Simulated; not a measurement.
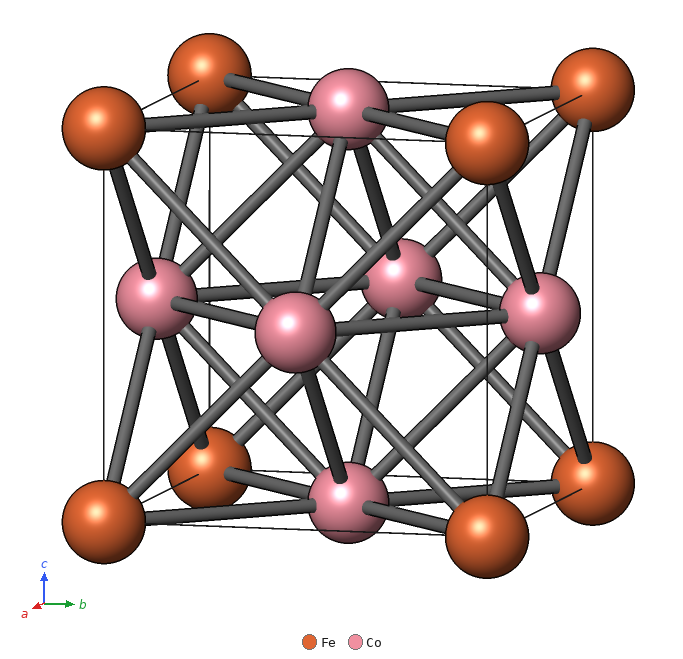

Ball-and-stick drawing of the structure, looking slightly off an axis. The conventional unit cell is drawn as a box. Cell: a = 3.49 Å, b = 3.49 Å, c = 3.49 Å, α = 90.00°, β = 90.00°, γ = 90.00°.

The initial geometry was a structure listed in the Materials Project. Earlier steps of the study may have refined or changed the cell and positions. A calculation with the program used it as input.

**What can be read from this drawing?**

Its composition is FeCo3. Symmetry: Pm-3m (No. 221), primitive cubic lattice. It belongs to the family called Cu₃Au (L1₂) type. With Z = 1, the cell contains 1 Fe, 3 Co. Each Fe atom is coordinated by twelve Co in a cuboctahedral arrangement at about 2.5 Å. Around each Co lie eight Co and four Fe in a cuboctahedral arrangement (about 2.5 Å to Co, 2.5 Å to Fe). The bonds build a three-dimensional framework.

All computed values are from the program, DFT PBEsol, scalar-relativistic, plane waves, PAW. Settings: cutoff 420 eV, a 12×12×12 sampling of the Brillouin zone, Gaussian smearing of 0.1 eV, collinear spins.

**Which atoms carry magnetic moments in this run, and how do they order?**

The state reached is ferromagnetic. Sizes: Fe 2.5 μB and Co 1.6 μB; net moment 7.2 μB in the run's cell of 4 atoms.

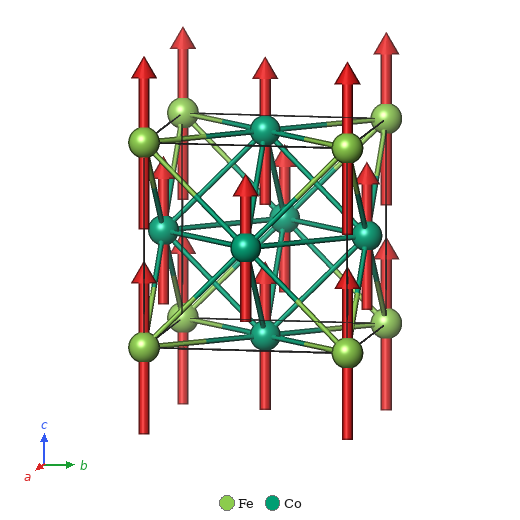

Site moments above 0.25 μB as arrows, small induced ones on non-metal atoms left out (red along the largest or up, blue against, purple across). The run's cell of 4 atoms is drawn.

**Classify it as metallic or gapped, with the value.**

No gap: in this calculation bands cross the Fermi level.

**What are the atomic charges by Bader's partition?**

Fe +0.22 e; Co -0.07 e.

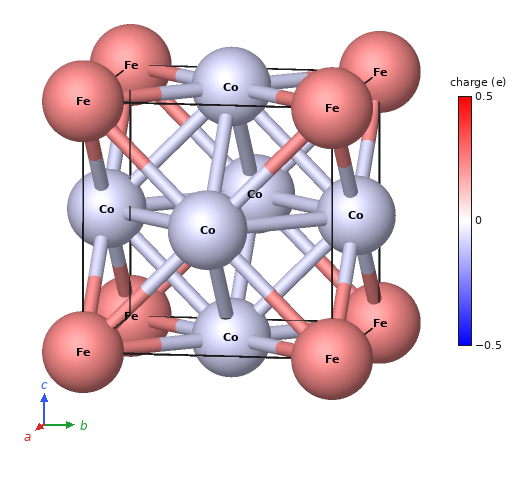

The atoms coloured by those charges. The run's cell of 4 atoms is drawn.

**Can this geometry be taken as optimised?**

Yes. All forces vanish to within 0.01 eV/Å. The pressure is 0.0 GPa, close to zero.

Time and hardware: a run of the calculation behind this (4 atoms in its input, 2 SCF iterations) took 53 s on one thread of AMD EPYC 7R13 (Zen 3), with a peak memory of 0.63 GiB. Launch command: `dft run input.yaml --threads 1 --pin off --max-ram 2560MiB --backend cpu --events-out ev --progress --plain --runs-dir out`. The host was shared, and the program was a development build.
